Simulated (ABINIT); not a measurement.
System: SnS, space group Pnma (No. 62), 8 atoms in the cell.

Space group Pnma (No. 62). a = 11.200 Å, b = 3.987 Å, c = 4.334 Å, α = 90.00°, β = 90.00°, γ = 90.00°
| atom | site | symmetry | x | y | z |
| --- | --- | --- | --- | --- | --- |
| Sn | 4c | .m. | 0.8806 | 0.7500 | 0.8802 |
| S | 4c | .m. | 0.1492 | 0.7500 | 0.5207 |

Level of theory: PBEsol, JTH PAW PBE v2.0, no spin polarisation, no spin-orbit coupling, 2×5×4 k mesh, 599 eV cutoff, Fermi-Dirac smearing of 0.05 eV; code ABINIT.

What does the calculation give for the electronic structure? The path is Γ–X–S–Y–Γ–Z–U–R–T–Z.

The material is gapped. The gap along this path is 0.72 eV and indirect, from the valence-band top between Y and Γ to the conduction-band bottom between Γ and X; the smallest direct gap is 0.85 eV, between Γ and X. At T the top valence band lies only 0.06 eV lower. The top valence band spans 1.7 eV and the lowest conduction band 2.0 eV. The direct gaps are 2.12 eV at X, 1.45 eV at T and 4.22 eV at S.

The PAW data sets were made with another functional. Spin-orbit coupling is left out, which matters for Sn. LDA, GGA and most meta-GGA functionals understate gaps. In reduced coordinates of the cell that was run, X is (0, 0.5, 0), S is (0, 0.5, 0.5), Y is (0, 0, 0.5), Z is (0.5, 0, 0), U is (0.5, 0.5, 0), R is (0.5, 0.5, 0.5) and T is (0.5, 0, 0.5).

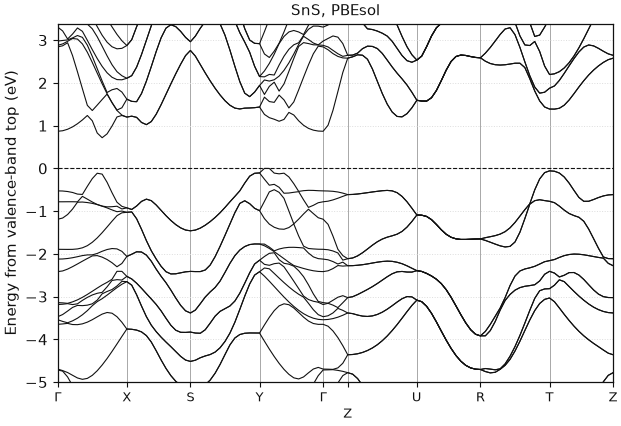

Band structure. Energies are counted from the top of the valence band. The path runs straight from each named point to the next.

Time and hardware: the PBEsol band structure behind this (8 atoms in its input) took 26 min of wall time on one thread of Arm Neoverse V1. Launch command: `abinit run.abi > log 2>&1`. The host was shared, so the time is rough.
